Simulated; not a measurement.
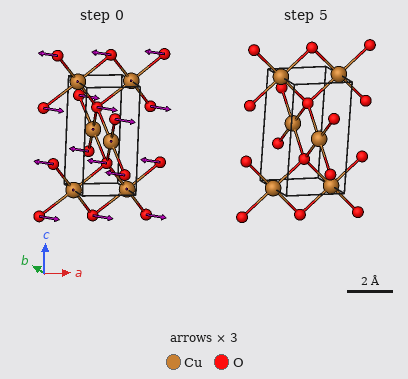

The structure of a crystal of CuO (set up in Cc) before (left) and after (right) a relaxation, at one scale. The purple arrows give the displacements (the part carried along by the change of the cell is left out), 3 times their true length.

Style: ball-and-stick. Shown: the cell of the calculation, slightly off an axis.

Case: relaxed ecut: 650 eV.

The calculation used DFT r2SCAN, scalar-relativistic, plane waves, PAW. Set-up: plane-wave cutoff 650 eV; k-point mesh 16 × 16 × 8; occupations gaussian; smearing width 0.1 eV; collinear spin; cell and atoms relaxed; force threshold 0.01 eV/Å; at most 60 steps.

What changed between the two?

Answer. The run was cut off at its time limit before the program reported convergence, but its last step already meets the force threshold: the largest component is 0.0012 eV/Å against 0.01 eV/Å. The pressure is within 0.01 GPa of its target. The largest moves relative to the cell, 0.33 Å, are those of O atoms. Largest moves by element: O 0.33 Å, Cu 0.03 Å. The drawn cell changes as follows: a = b 2.904 → 2.886 Å (−0.6 %), c 5.132 → 5.162 Å (+0.6 %), α 97.8° → 90.2°, β 97.8° → 90.2°, γ 72.3° → 88.7°; the volume changes by +5.7 %. Near-neighbour distances that change, for instance: Cu–O 2.019 → 1.936 Å, Cu–O 1.977 → 1.936 Å, Cu–O 1.907 → 1.936 Å. Among the angles between lasting bonds that change: Cu–O–Cu 146.0° → 117.7°, Cu–O–Cu 101.7° → 115.5°, Cu–O–Cu 106.3° → 115.6°. Within 0.06 Å the space group is Cc at the start and Cccm at the end; at a tighter tolerance it can be lower. After 5 geometry steps the energy has fallen by 0.189 eV per cell of the calculation. The largest force component goes from 0.69 to 0.0012 eV/Å. The pressure goes from 0.11 to 0.01 GPa.

Cost: the r2SCAN cell relaxation behind this (4 atoms in its input) was stopped at its time limit after 29 min of wall time on one thread of Intel Xeon 6975P-C (Granite Rapids), with a peak memory of 2 GiB. Launch command: `dft run input.yaml --threads 1 --pin off --max-ram 2560MiB --backend cpu --events-out ev --progress --plain --runs-dir out`. The host was shared with other jobs. The program was a development build.
